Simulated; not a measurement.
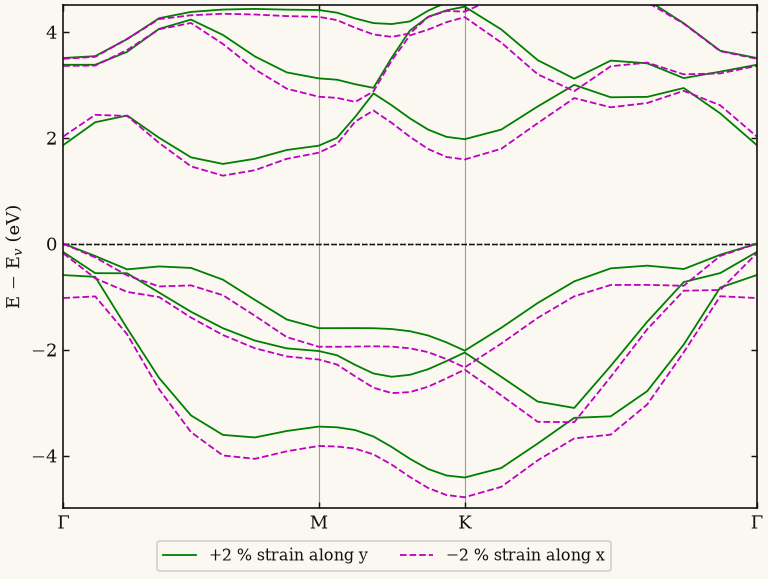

Band structures of As (slab), 2 atoms in the cell, in two conditions, on a common k axis. Each is counted from its own valence-band top. Level of theory: DFT PBE+D3(BJ), scalar-relativistic, plane waves, PAW, no spin polarisation.

What does the change do to the gap?

With +2 % strain along y the gap along the path is 1.51 eV, indirect; with −2 % strain along x the gap along the path is 1.28 eV, indirect. The change is −0.22 eV from the first to the second.

The top valence band spans 2.0 eV in the first set and 2.3 eV in the second.

Of two timed runs behind this (PBE+D3(BJ) relaxation; inputs of 2 atoms), the shorter needed 35 s of wall time and the longer 36 s, on one thread (processor not recorded). The program was a development build.
